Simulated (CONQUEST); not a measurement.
**ZrN: density-of-states run**

The run: density-of-states run of ZrN (4 atoms in the cell). Method and program: Kohn-Sham DFT of a periodic cell, LDA-PZ, PseudoDojo NC LDA, no spin polarisation (CONQUEST 1.3).

The structure derives from an entry of the Crystallography Open Database. The geometry was changed: volume scaled by 0.88.

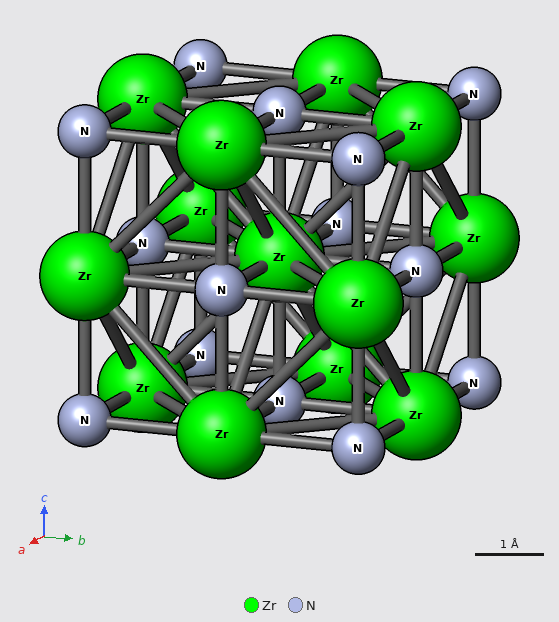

*The structure as given in the input (ball-and-stick view of the cell 2 times as large as that of the calculation, set on its symmetry axes, seen slightly off an axis).*

## Summary

- outcome: converged
- space group (tolerance 0.01 Å): Fm-3m (225)
- electrons treated: 34
- free energy: −3328.8034 eV
- Fermi energy of the self-consistent step: −7.370 eV
- gap on the k-point mesh: none (metallic)
- hardware: 1 thread of Intel Xeon (Granite Rapids), 192 GiB of memory available, shared host
- wall time: 2.6 min
- peak memory: 0.65 GiB

Settings chosen away from the usual ones: SC.WaveDependentMetric set to T. Further notes kept with the run: read_and_write: Functional in input file differs to pseudopotential but proceeding: 1 -1012.

## Input file
```
IO.Title ZrN
IO.Coordinates coords.dat
IO.FractionalAtomicCoords T
IO.Iprint 2
IO.Iprint_init 1
General.NumberOfSpecies 2
General.PseudopotentialType hamann
General.FunctionalType 1
General.DifferentFunctional T
AtomMove.TypeOfRun static
AtomMove.FullStress T
Grid.GridCutoff 120
DM.SolutionMethod diagon
Diag.MPMesh T
Diag.GammaCentred T
Diag.MPMeshX 9
Diag.MPMeshY 9
Diag.MPMeshZ 6
Diag.kT 0.00011025
minE.SCTolerance 1e-6
SC.MaxIters 100
IO.AtomChargeOutput T
SC.WaveDependentMetric T
IO.writeDOS T
IO.write_proj_DOS T
%block ChemicalSpeciesLabel
1 91.220 Zr
2 14.010 N
%endblock
```

Launch command:
```bash
Conquest, then PostProcessCQ with the Process lines added to Conquest_input
```

## What the program printed
```
Simulation cell dimensions:     5.8903 a0 x     5.8903 a0 x     8.3301 a0

      Atomic coordinates (a0)
         Atom         X         Y         Z  Species
            1    0.0000    0.0000    4.1651        1
            2    2.9451    2.9451    0.0000        1
            3    0.0000    0.0000    0.0000        2
            4    2.9451    2.9451    4.1651        2

         Monkhorst-Pack mesh:   9 x   9 x   6 gamma-centred
        This calculation includes non-local pseudopotentials,
         with a maximum core radius of      8.21534024

    Job title: ZrN
    Job to be run: static calculation

    Ground state search:
      Support functions represented with PAO basis
      1:1 PAO to SF mapping
      Non-spin-polarised electrons
      Solving for the K matrix using diagonalisation
      Using Fermi-Dirac smearing

    Integration grid size:     32 x   32 x   48

    Integration grid spacing:  0.184 a0 x 0.184 a0 x 0.174 a0

    Number of species:  2
    --------------------------------------------------------
    |   #  mass (au)  Charge (e)  SF Rad (a0)  NSF  Label  |
    --------------------------------------------------------
    |   1     91.220      12.000        8.467   19  Zr     |
    |   2     14.010       5.000        5.706   13  N      |
    --------------------------------------------------------
          SCF tolerance:                 0.00000100
          SCF iterations:               100

    The functional used will be LDA PZ81

           radial cut-off to be used is taken to be max PAO cut-off radius for this species:    8.215340

           greatest ang. mom. for making density from PAOs:  2

           radial cut-off to be used is taken to be max PAO cut-off radius for this species:    5.483972

           greatest ang. mom. for making density from PAOs:  2
    Minimum blocs/proc is      768. Maximum blocs/proc is      768
    set_atom_dens: In set_atomic_density, electrons :      34.000000000000
 matrix_size & matrix_size_padH =           64          64

    Screened ion int: energy:     -86.600773318774 Ha

    new_SC_potl: Starting.  Tolerance:  0.10000E-05

    PulayMixSC: Starting Pulay mixing, A_up =  0.500 A_dn =  0.500
    PulayMixSC: Spin non-polarised calculation.
    PulayMixSC: with wave dependent metric, q1 =  0.100
          Harris-Foulkes Energy            :      -122.471019263344687 Ha
          GroundState Energy (E-(1/2)TS)   :      -122.471019355079534 Ha
          Free Energy (E-TS)               :      -122.471019446814395 Ha
          DFT Total Energy                 :      -122.020632549221432 Ha
          Total number of electrons        :        33.999999999999481
    PulayMixSC: Pulay iteration     1 residual:              0.86282E-02
          Harris-Foulkes Energy            :      -122.397981664702371 Ha
          GroundState Energy (E-(1/2)TS)   :      -122.397983617441369 Ha
          Free Energy (E-TS)               :      -122.397985570180367 Ha
          DFT Total Energy                 :      -122.156851531461768 Ha
          Total number of electrons        :        34.000010429143032
    PulayMixSC: Pulay iteration     2 residual:              0.71217E-02
          Harris-Foulkes Energy            :      -122.331903988294869 Ha
          GroundState Energy (E-(1/2)TS)   :      -122.331906035868244 Ha
          Free Energy (E-TS)               :      -122.331908083441618 Ha
          DFT Total Energy                 :      -122.331173194719696 Ha
          Total number of electrons        :        34.000011667459489
    PulayMixSC: Pulay iteration     3 residual:              0.83029E-03
          Harris-Foulkes Energy            :      -122.332207165028251 Ha
          GroundState Energy (E-(1/2)TS)   :      -122.332209365827012 Ha
          Free Energy (E-TS)               :      -122.332211566625759 Ha
          DFT Total Energy                 :      -122.329237801914743 Ha
          Total number of electrons        :        34.000018745245626
    PulayMixSC: Pulay iteration     4 residual:              0.65517E-03
          Harris-Foulkes Energy            :      -122.331288981021103 Ha
          GroundState Energy (E-(1/2)TS)   :      -122.331292038767643 Ha
          Free Energy (E-TS)               :      -122.331295096514182 Ha
          DFT Total Energy                 :      -122.331211270612030 Ha
          Total number of electrons        :        34.000016682452888
    PulayMixSC: Pulay iteration     5 residual:              0.10641E-03
          Harris-Foulkes Energy            :      -122.331263724644799 Ha
          GroundState Energy (E-(1/2)TS)   :      -122.331266299709284 Ha
          Free Energy (E-TS)               :      -122.331268874773755 Ha
          DFT Total Energy                 :      -122.331258869208753 Ha
          Total number of electrons        :        34.000015687863822
    PulayMixSC: Pulay iteration     6 residual:              0.26501E-04
          Harris-Foulkes Energy            :      -122.331263097826337 Ha
          GroundState Energy (E-(1/2)TS)   :      -122.331265483882163 Ha
          Free Energy (E-TS)               :      -122.331267869937989 Ha
          DFT Total Energy                 :      -122.331263085004537 Ha
          Total number of electrons        :        34.000014863621573
    PulayMixSC: Pulay iteration     7 residual:              0.24487E-05
          Harris-Foulkes Energy            :      -122.331263223111421 Ha
          GroundState Energy (E-(1/2)TS)   :      -122.331265607667532 Ha
          Free Energy (E-TS)               :      -122.331267992223658 Ha
          DFT Total Energy                 :      -122.331263220623242 Ha
          Total number of electrons        :        34.000016875945263
    PulayMixSC: Pulay iteration     8 residual:              0.78275E-06
    PulayMixSC: Reached SCF tolerance of  0.78275E-06 after      8 iterations
      | Number of electrons      =        34.000017
      |* band energy as 2Tr[K.H] =       -33.193808340034153 Ha
      |  screened ion-ion energy =       -86.600773318773932 Ha
      |  Ha correction           =        -0.003039517536230 Ha
      |  XC correction           =        -2.533663282992871 Ha
      | GS Energy as E-(1/2)TS   =      -122.331265607667532 Ha
      | Free Energy as E-TS      =      -122.331267992223658 Ha
      |* Harris-Foulkes energy   =      -122.331263223111421 Ha
      |* DFT total energy        =      -122.331263220623242 Ha
      |  estimated accuracy      =        -0.000000002488179 Ha
    get_E_and_F: Change in energy during last step of electronic optimisation: -0.12529E-06

    BIBLIOGRAPHY: Please consider citing the following references in the conquest.bib file

    CONQUEST:         Bowler2002pt, Miyazaki2004, Nakata2020
    Basis:            Bowler2019
    DM:               Bowler:2006xr
    Pseudopotentials: Hamann2013, Bowler2019
    XC functional:    Perdew1981

    Warnings written to file Conquest_warnings; please check
```

## File coords.dat
```
    5.8902797981     0.0000000000     0.0000000000
    0.0000000000     5.8902797981     0.0000000000
    0.0000000000     0.0000000000     8.3301135748
4
  0.0000000000   0.0000000000   0.5000000000 1 T T T
  0.5000000000   0.5000000000   0.0000000000 1 T T T
  0.0000000000   0.0000000000   0.0000000000 2 T T T
  0.5000000000   0.5000000000   0.5000000000 2 T T T
```

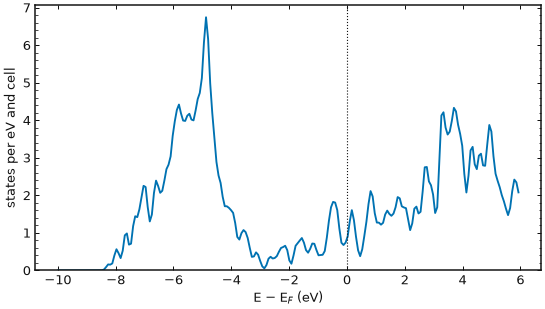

*Density of states from the levels on the mesh of the run, whose fine structure reflects that mesh, with energies from the Fermi level of the run.*

At the top of the window the curve may fall because the computed bands end.

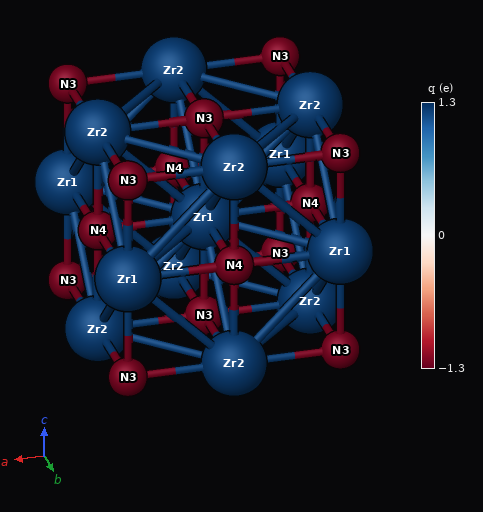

*Mulliken charges, as the colour of each atom (ball-and-stick view of the cell 2 times as large as that of the calculation, set on its symmetry axes, seen at an oblique angle; atoms are numbered from 1 in the order of the input).*

By element: Zr +1.22 and N −1.22 e.
